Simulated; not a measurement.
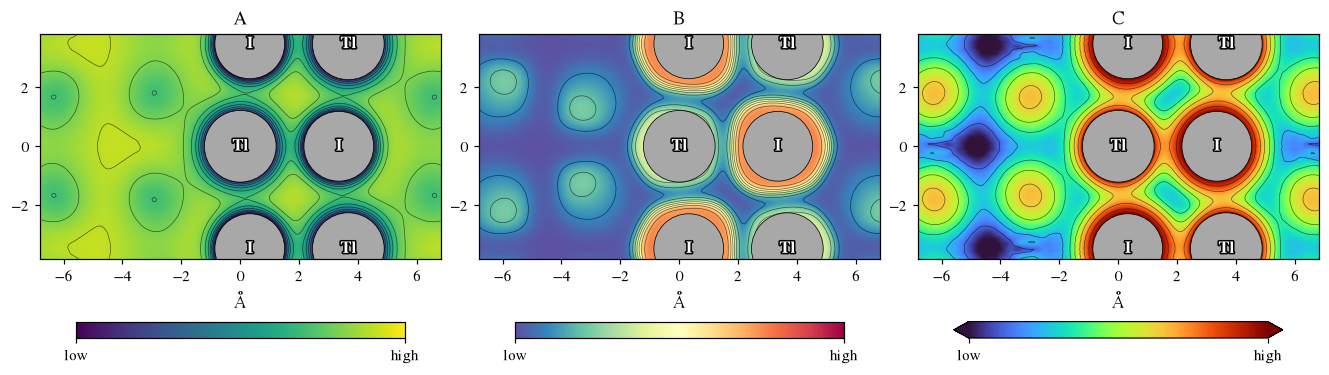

TlI: 3 fields on the (101) plane of the conventional cell, with unlabelled colour scales. Grey discs cover the atomic cores.

Space group Cmcm.

The calculation used Kohn-Sham DFT of a periodic cell, PBE, built-in PAW.

> The panels show electron localisation function, electrostatic potential energy of an electron and valence pseudo-density in some order. Assign them.

Panel A: electrostatic potential energy of an electron (low next to the atoms, rising into the space between them). Panel B: electron localisation function. Panel C: valence pseudo-density. From the grid: Tl–I (3.35 Å): ρ is about 0.15 e/Å³ halfway; the ELF peaks at about 0.75 in the valence shell of I, 1.3 Å from its nucleus, and drops to about 0.15 between the two atoms. Tl–I (3.49 Å): ρ is about 0.12 e/Å³ halfway; the ELF peaks at about 0.75 in the valence shell of I, 1.3 Å from its nucleus, and drops to about 0.15 between the two atoms.

Timing: the PBE single point behind this (4 atoms in its input) needed 6.2 s of wall time on 2 threads of Arm Neoverse V2, with a peak memory of 0.51 GiB. The host was shared, so the time is rough. The program was a development build.
